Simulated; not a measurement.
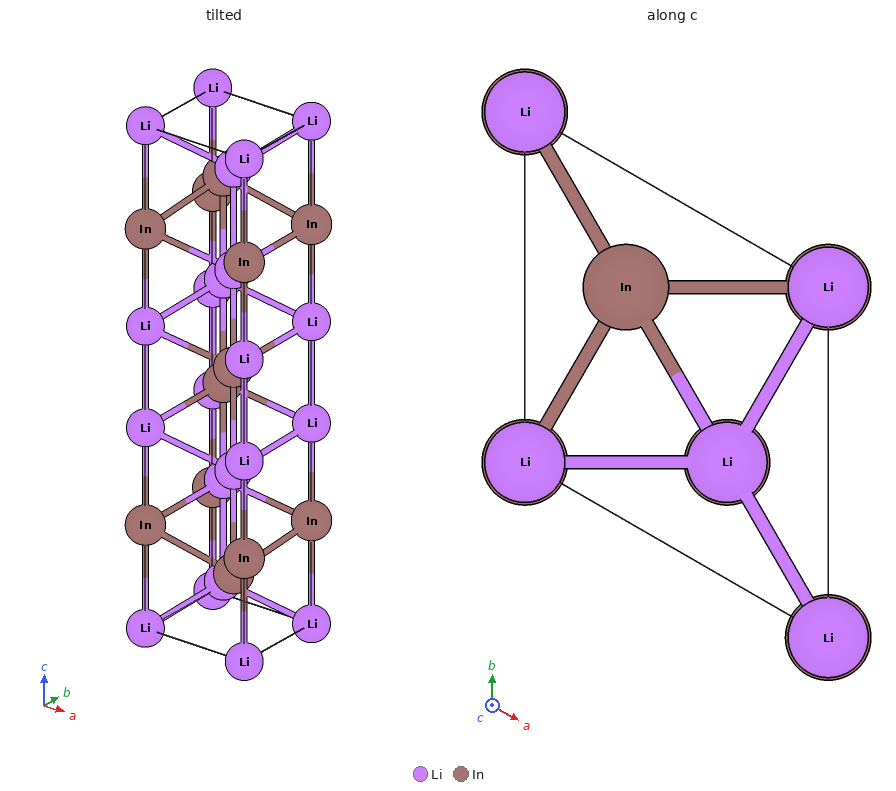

We look at a ball-and-stick model of the crystal slightly off an axis and along the c axis. Lines trace the edges of the conventional unit cell.

Cell parameters: a = 4.748 Å, b = 4.748 Å, c = 14.740 Å, α = 90.00°, β = 90.00°, γ = 120.00°.

**Determine the stoichiometry.**

Li3In2. The cell holds 9 Li, 6 In, counting shared atoms by their share.

**Which Bravais lattice does it have?**

Rhombohedral (trigonal R) lattice; the crystal system is trigonal.

**Give the space group.**

R-3m (No. 166), with Li on 3a, Li on 6c and In on 6c.

**What is the topology of the bonding, in broad terms?**

The bonds build a three-dimensional framework.

The initial geometry was a structure as deposited in the Crystallography Open Database. Earlier steps of the study may have refined or changed the cell and positions. A calculation with the program used it as input.

The PBE single point behind this (5 atoms in its input) took 6.3 s (wall time) on one thread of Intel Xeon Platinum 8175M (Skylake/Cascade Lake). The host was shared, and the program was a development build.
